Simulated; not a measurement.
## Geometry relaxation of W₄Si₈B (part 1 of 3)

- system: W₄Si₈B (slab, 13 atoms in the cell)
- method: DFT PBEsol, scalar-relativistic, plane waves, PAW, no spin polarisation

The structure derives from an entry of the Crystallography Open Database. The input holds or restrains some coordinates. It belongs to a series of runs on one base structure; here: B put at a hollow Si-W-Si site.

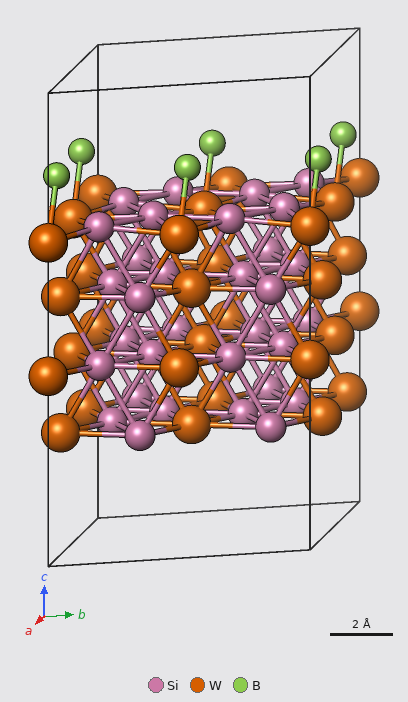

The structure as given in the input (ball-and-stick view of the 2 × 2 repeat of the cell, with the vacuum cut short, seen slightly off an axis). An atom can appear more than once, as a periodic image.

### Key numbers

- outcome: converged under the restraints of the input
- electrons treated: 91
- free energy: −46148.9888 eV
- work function, top face: 5.00 eV
- work function, bottom face: 4.23 eV
- Fermi energy: 3.085 eV
- gap on the k-point mesh: none (metallic)
- final volume: 456.51 Å³
- work function (upper face): 5.00 eV
- largest force (length of the vector) at the end, held atoms and coordinates included: 2.118 eV/Å
- hardware: 1 thread of AMD EPYC (Zen 5), 32 GiB of memory available, shared host
- wall time: 3.3 min
- peak memory: 0.86 GiB

The program warns: the exchange-correlation potential is rough where the density is thin. Spin–orbit coupling is left out, which matters for W.

### The input
```yaml
crystal:
  lattice:
    - [4.5290183156, 0.0, 0.0]
    - [-2.2645091578, 3.9078662626, 0.0]
    - [0.0, 0.0, 25.7935274734]
  atoms:
    - { symbol: Si, position: [0.1655010552, 0.3310021104, 0.3295400371] }
    - { symbol: Si, position: [0.8344989448, 0.6689978896, 0.3295400371] }
    - { symbol: W, position: [0.5, 0.0, 0.3295400371] }
    - { symbol: Si, position: [0.6655010552, 0.3310021104, 0.417333735] }
    - { symbol: Si, position: [0.3344989448, 0.6689978896, 0.417333735] }
    - { symbol: W, position: [0.0, 0.0, 0.417333735] }
    - { symbol: Si, position: [0.1660125756, 0.3320251511, 0.5057372129] }
    - { symbol: Si, position: [0.8339874244, 0.6679748489, 0.5057372129] }
    - { symbol: W, position: [0.5, 0.0, 0.5038736359] }
    - { symbol: Si, position: [0.6614333045, 0.322866609, 0.5945089709] }
    - { symbol: Si, position: [0.3385666955, 0.677133391, 0.5945089709] }
    - { symbol: W, position: [0.0, 0.0, 0.5880120834] }
    - { symbol: B, position: [0.6666666667, 0.0, 0.6635185316] }
basis:
  ecutwfc: 420
kpoints:
  mp_grid: { grid: [7, 7, 1] }
hamiltonian:
  xc: pbesol
scf:
  occupations: { method: gaussian, width: 0.1 }
output:
  forces: true
  eigenvalues: true
  write_density: true
  write_potential: true
  elf: true
  volumetric_format: npy
relax:
  adjacent_minimum: "off"
  f_tol: 0.03
  max_steps: 70
  constraints: [{ sites: [0, 1, 2, 3, 4, 5] }]
efield:
  axis: 3
  dipole_correction: true
  ramp_width: 0.04
```

Launch command:
```bash
dft run input.yaml --threads 1 --pin off --max-ram 2560MiB --backend cpu --events-out ev --progress --plain --runs-dir out
```

### Output
```
Engine: dft, x86_64-unknown-linux-gnu
Pseudopotentials: kind: paw
Pseudopotential: Si, paw, valence charge 4, recommended cutoff 420 eV (normal), Si.paw
Pseudopotential: W, paw, valence charge 14, recommended cutoff 420 eV (normal), W.paw
Pseudopotential: B, paw, valence charge 3, recommended cutoff 420 eV (normal), B.paw
Functional definition: PBEsol
  exchange = pbesol_x
  correlation = pbesol_c
Crystal: 13 atoms, lattice volume = 456.514 Å³
Basis set: ecut = 420 eV, 8917 PW (Γ), exchange–correlation on 64×64×360 points (8 copies of the dense FFT grid, shifted against one another)
Bands: 59, of which v1, the nominal top of the filled ones, is band 46 counted from 1 (45 counted from 0)
Symmetry: 2 space group operations
Space group: Cm (ITA 8), of the structure as read, at distance tolerance 7.7e-5 Å
k-points: 16 of 49 (time reversal used)
Non-local potential: Si, projectors of the file, l = 0: 2, l = 1: 2, l = 2: 2
Non-local potential: W, projectors of the file, l = 0: 3, l = 1: 2, l = 2: 2, l = 3: 1
Non-local potential: B, projectors of the file, l = 0: 2, l = 1: 2, l = 2: 1
PAW form: soft (Blöchl's): semilocal exchange-correlation on the pseudo side does not see the compensation charge
PAW frozen core: Si, regenerated for the run's functional, and the local potential with it (the file was generated under x = pbe(κ = 0.804, μ = 0.2195149727645171), c = pbe(β = 0.06672455060314922))
PAW frozen core: W, regenerated for the run's functional, and the local potential with it (the file was generated under x = pbe(κ = 0.804, μ = 0.2195149727645171), c = pbe(β = 0.06672455060314922))
PAW frozen core: B, regenerated for the run's functional, and the local potential with it (the file was generated under x = pbe(κ = 0.804, μ = 0.2195149727645171), c = pbe(β = 0.06672455060314922))
PAW one-centre angular grid: Si, 110 points (default); XC on 64 Gauss nodes
PAW one-centre angular grid: W, 590 points (default); XC on 64 Gauss nodes
PAW one-centre angular grid: B, 110 points (default); XC on 64 Gauss nodes
Initial density: superposition of atomic densities (neutral atoms: chi_scale 0, normalization atom), corrected by the library's trained network
Initial wavefunctions: pseudopotential atomic-orbital guess
Functional: x = pbesol(κ = 0.804, μ = 0.12345679012345678), c = pbesol(β = 0.046)
SCF iter   1: F=—  HF=-46148.001687 eV  |F-HF|=—  |Δ(HF+E_count)|=         —  Δρ=1.10e-2  dr2=6.28e0  ethr=1.77e-3  p=-0.167 e·Å  D=-6.62e-2 V/Å  ΔV_dip=1.71 eV  dr2_dipole=2.35e0  V_vac-E_F(+/−)=5.98/4.28 eV  ⟨swp⟩=12.7  Hψ=5950  notcnv=0
efield: sawtooth ramp at fractional position 0.9765 (placed from the atoms, in the widest stretch of the axis that holds none; the zero of the levels goes with the place), width 0.0400; the density the first Hamiltonian is built on has a dipole p = -0.167 e·Å; the dipole correction subtracts the counter field D = -6.62e-2 V/Å, which shifts the + side's vacuum level by +1.71 eV against the − side's; the planar-averaged density in the ramp window peaks in size at 2.4e-5 e/Å³
preconditioner: auto → LDOS  [metal: Δε(μ)=0.001 eV  Ē_g=6.969 eV  σ=0.100 eV  W_gap=0.00  n_scr=82 (ndim 8)  ℏωp=13.3 eV  f_vac=0.540  D(μ)=10.82/eV (n_scr^D=82)  β→1.0]
SCF iter   2: F=—  HF=-46147.797543 eV  |F-HF|=—  |Δ(HF+E_count)|=   2.04e-1  Δρ=4.97e-3  dr2=4.94e-1  ethr=1.77e-3  p=-0.147 e·Å  D=-5.83e-2 V/Å  ΔV_dip=1.50 eV  dr2_dipole=1.07e-1  V_vac-E_F(+/−)=5.88/4.38 eV  ⟨swp⟩=2.7  Hψ=1319  notcnv=0  defer=79
SCF iter   3: F=—  HF=-46147.783617 eV  |F-HF|=—  |Δ(HF+E_count)|=   1.39e-2  Δρ=2.91e-3  dr2=2.82e-1  ethr=5.43e-4  p=-0.144 e·Å  D=-5.71e-2 V/Å  ΔV_dip=1.47 eV  dr2_dipole=1.07e-1  V_vac-E_F(+/−)=5.83/4.36 eV  ⟨swp⟩=2.5  Hψ=1309  notcnv=0  defer=85
SCF iter   4: F=—  HF=-46147.771824 eV  |F-HF|=—  |Δ(HF+E_count)|=   1.18e-2  Δρ=1.07e-3  dr2=1.61e-2  ethr=3.10e-4  p=-0.146 e·Å  D=-5.80e-2 V/Å  ΔV_dip=1.50 eV  dr2_dipole=3.17e-3  V_vac-E_F(+/−)=5.80/4.30 eV  ⟨swp⟩=2.4  Hψ=1123  notcnv=0  defer=85
SCF iter   5: F=—  HF=-46147.770978 eV  |F-HF|=—  |Δ(HF+E_count)|=   8.46e-4  Δρ=4.00e-4  dr2=3.80e-3  ethr=1.77e-5  p=-0.147 e·Å  D=-5.82e-2 V/Å  ΔV_dip=1.50 eV  dr2_dipole=8.25e-4  V_vac-E_F(+/−)=5.79/4.29 eV  ⟨swp⟩=2.9  Hψ=1645  notcnv=0  defer=84
SCF iter   6: F=—  HF=-46147.770738 eV  |F-HF|=—  |Δ(HF+E_count)|=   2.41e-4  Δρ=1.46e-4  dr2=2.30e-4  ethr=4.17e-6  p=-0.147 e·Å  D=-5.84e-2 V/Å  ΔV_dip=1.51 eV  dr2_dipole=3.37e-5  V_vac-E_F(+/−)=5.79/4.29 eV  ⟨swp⟩=2.0  Hψ=1228  notcnv=0  defer=84
SCF iter   7: F=-46147.770727 eV  HF=-46147.770735 eV  |F-HF|=7.70e-6  |Δ(HF+E_count)|=   2.68e-6  Δρ=4.30e-5  dr2=1.92e-5  ethr=2.47e-8  p=-0.147 e·Å  D=-5.84e-2 V/Å  ΔV_dip=1.51 eV  dr2_dipole=1.46e-6  V_vac-E_F(+/−)=5.79/4.29 eV  ⟨swp⟩=29.3  Hψ=12506  notcnv=0
SCF 1 converged in 7 iterations: F = -46147.770727 eV  dr2 = 1.92e-5
  greatest PAW one-centre occupation: 1.000 electrons in one spin orbital (limit 2), on the W atom at site 11 (counted from 0), in its partial waves of l = 0
relax step   1: F+E_penalty+E_count = -46147.77072717 eV  Δ(F+E_penalty+E_count) = +0.000e0 eV  max|allowed force component| = 2.879e0 eV/Å  Δτ_max = 0.0000 Å  (7 SCF iters, dr2 threshold 2.25e-5 eV, accepted)
Initial density: handed on by an earlier stage of this run
Initial wavefunctions: those handed on with the density
iter 1 solved again at ethr=1.10e-3 eV; its pass at ethr=3.10e-3 eV (dr2=1.00e0 eV) is discarded
SCF iter   1: F=—  HF=-46148.598744 eV  |F-HF|=—  |Δ(HF+E_count)|=         —  Δρ=7.12e-3  dr2=1.06e0  ethr=1.10e-3  p=-0.147 e·Å  D=-5.84e-2 V/Å  ΔV_dip=1.51 eV  dr2_dipole=1.14e-1  V_vac-E_F(+/−)=5.80/4.29 eV  ⟨swp⟩=2.1  Hψ=3323  notcnv=0  defer=76
efield: sawtooth ramp at fractional position 0.9765 (handed on by an earlier solve), width 0.0400; the density the first Hamiltonian is built on has a dipole p = -0.147 e·Å; the dipole correction subtracts the counter field D = -5.84e-2 V/Å, which shifts the + side's vacuum level by +1.51 eV against the − side's; the planar-averaged density in the ramp window peaks in size at 9.2e-7 e/Å³
preconditioner: auto → LDOS  [metal: Δε(μ)=0.015 eV  Ē_g=6.974 eV  σ=0.100 eV  W_gap=0.09  n_scr=82 (ndim 8)  ℏωp=13.3 eV  f_vac=0.544  D(μ)=9.53/eV (n_scr^D=68)  β→1.0]
SCF iter   2: F=—  HF=-46148.545908 eV  |F-HF|=—  |Δ(HF+E_count)|=   5.28e-2  Δρ=5.69e-3  dr2=4.22e-1  ethr=1.10e-3  p=-0.136 e·Å  D=-5.38e-2 V/Å  ΔV_dip=1.39 eV  dr2_dipole=3.11e-2  V_vac-E_F(+/−)=5.66/4.27 eV  ⟨swp⟩=3.4  Hψ=1944  notcnv=0  defer=76
SCF iter   3: F=—  HF=-46148.469634 eV  |F-HF|=—  |Δ(HF+E_count)|=   7.63e-2  Δρ=1.29e-3  dr2=4.15e-2  ethr=4.64e-4  p=-0.135 e·Å  D=-5.37e-2 V/Å  ΔV_dip=1.38 eV  dr2_dipole=8.84e-3  V_vac-E_F(+/−)=5.67/4.29 eV  ⟨swp⟩=2.1  Hψ=1540  notcnv=0  defer=77
SCF iter   4: F=—  HF=-46148.466475 eV  |F-HF|=—  |Δ(HF+E_count)|=   3.16e-3  Δρ=5.74e-4  dr2=1.01e-2  ethr=4.56e-5  p=-0.131 e·Å  D=-5.20e-2 V/Å  ΔV_dip=1.34 eV  dr2_dipole=2.74e-3  V_vac-E_F(+/−)=5.63/4.29 eV  ⟨swp⟩=2.1  Hψ=1380  notcnv=0  defer=83
SCF iter   5: F=—  HF=-46148.466044 eV  |F-HF|=—  |Δ(HF+E_count)|=   4.31e-4  Δρ=2.68e-4  dr2=1.54e-3  ethr=1.11e-5  p=-0.128 e·Å  D=-5.08e-2 V/Å  ΔV_dip=1.31 eV  dr2_dipole=3.55e-4  V_vac-E_F(+/−)=5.60/4.29 eV  ⟨swp⟩=1.8  Hψ=957  notcnv=0  defer=83
SCF iter   6: F=—  HF=-46148.466040 eV  |F-HF|=—  |Δ(HF+E_count)|=   3.68e-6  Δρ=1.11e-4  dr2=1.35e-4  ethr=1.69e-6  p=-0.126 e·Å  D=-4.99e-2 V/Å  ΔV_dip=1.29 eV  dr2_dipole=7.12e-7  V_vac-E_F(+/−)=5.58/4.30 eV  ⟨swp⟩=2.0  Hψ=1179  notcnv=0  defer=83
SCF iter   7: F=-46148.466026 eV  HF=-46148.466045 eV  |F-HF|=1.96e-5  |Δ(HF+E_count)|=   5.41e-6  Δρ=4.99e-5  dr2=2.86e-5  ethr=1.10e-7  p=-0.125 e·Å  D=-4.95e-2 V/Å  ΔV_dip=1.28 eV  dr2_dipole=2.10e-6  V_vac-E_F(+/−)=5.58/4.30 eV  ⟨swp⟩=29.1  Hψ=12340  notcnv=0
SCF 2 converged in 7 iterations: F = -46148.466026 eV  dr2 = 2.86e-5
[... from here on the iterations of each SCF are left out, up to the last one ...]
relax step   2: F+E_penalty+E_count = -46148.46602570 eV  Δ(F+E_penalty+E_count) = -6.953e-1 eV  max|allowed force component| = 2.078e0 eV/Å  Δτ_max = 0.1974 Å  (7 SCF iters, dr2 threshold 1.00e-4 eV, accepted)
efield: sawtooth ramp at fractional position 0.9765 (handed on by an earlier solve), width 0.0400; the density the first Hamiltonian is built on has a dipole p = -0.125 e·Å; the dipole correction subtracts the counter field D = -4.95e-2 V/Å, which shifts the + side's vacuum level by +1.28 eV against the − side's; the planar-averaged density in the ramp window peaks in size at 5.4e-7 e/Å³
preconditioner: auto → LDOS  [metal: Δε(μ)=0.036 eV  Ē_g=7.043 eV  σ=0.100 eV  W_gap=0.20  n_scr=82 (ndim 8)  ℏωp=13.3 eV  f_vac=0.550  D(μ)=8.58/eV (n_scr^D=56)  β→1.0]
SCF 3 converged in 8 iterations: F = -46148.763800 eV  dr2 = 1.33e-5
relax step   3: F+E_penalty+E_count = -46148.76379980 eV  Δ(F+E_penalty+E_count) = -2.978e-1 eV  max|allowed force component| = 7.856e-1 eV/Å  Δτ_max = 0.1975 Å  (8 SCF iters, dr2 threshold 1.00e-4 eV, accepted)
efield: sawtooth ramp at fractional position 0.9765 (handed on by an earlier solve), width 0.0400; the density the first Hamiltonian is built on has a dipole p = -0.094 e·Å; the dipole correction subtracts the counter field D = -3.71e-2 V/Å, which shifts the + side's vacuum level by +0.96 eV against the − side's; the planar-averaged density in the ramp window peaks in size at 2.6e-7 e/Å³
preconditioner: auto → LDOS  [metal: Δε(μ)=0.018 eV  Ē_g=7.103 eV  σ=0.100 eV  W_gap=0.10  n_scr=82 (ndim 8)  ℏωp=13.3 eV  f_vac=0.556  D(μ)=6.34/eV (n_scr^D=12)  β→1.0]
SCF 4 converged in 5 iterations: F = -46148.909805 eV  dr2 = 4.21e-5
relax step   4: F+E_penalty+E_count = -46148.90980486 eV  Δ(F+E_penalty+E_count) = -1.460e-1 eV  max|allowed force component| = 5.220e-1 eV/Å  Δτ_max = 0.1972 Å  (5 SCF iters, dr2 threshold 8.82e-5 eV, accepted)
efield: sawtooth ramp at fractional position 0.9765 (handed on by an earlier solve), width 0.0400; the density the first Hamiltonian is built on has a dipole p = -0.065 e·Å; the dipole correction subtracts the counter field D = -2.56e-2 V/Å, which shifts the + side's vacuum level by +0.66 eV against the − side's; the planar-averaged density in the ramp window peaks in size at 5.1e-7 e/Å³
preconditioner: auto → LDOS  [metal: Δε(μ)=0.043 eV  Ē_g=7.115 eV  σ=0.100 eV  W_gap=0.23  n_scr=82 (ndim 8)  ℏωp=13.3 eV  f_vac=0.558  D(μ)=6.61/eV (n_scr^D=18)  β→1.0]
SCF 5 converged in 6 iterations: F = -46148.950103 eV  dr2 = 9.65e-6
relax step   5: F+E_penalty+E_count = -46148.95010347 eV  Δ(F+E_penalty+E_count) = -4.030e-2 eV  max|allowed force component| = 5.209e-1 eV/Å  Δτ_max = 0.1595 Å  (6 SCF iters, dr2 threshold 3.89e-5 eV, accepted)
efield: sawtooth ramp at fractional position 0.9765 (handed on by an earlier solve), width 0.0400; the density the first Hamiltonian is built on has a dipole p = -0.078 e·Å; the dipole correction subtracts the counter field D = -3.09e-2 V/Å, which shifts the + side's vacuum level by +0.80 eV against the − side's; the planar-averaged density in the ramp window peaks in size at 3.6e-7 e/Å³
preconditioner: auto → LDOS  [metal: Δε(μ)=0.005 eV  Ē_g=7.091 eV  σ=0.100 eV  W_gap=0.03  n_scr=82 (ndim 8)  ℏωp=13.3 eV  f_vac=0.556  D(μ)=7.64/eV (n_scr^D=44)  β→1.0]
SCF 6 converged in 5 iterations: F = -46148.983932 eV  dr2 = 2.20e-5
```
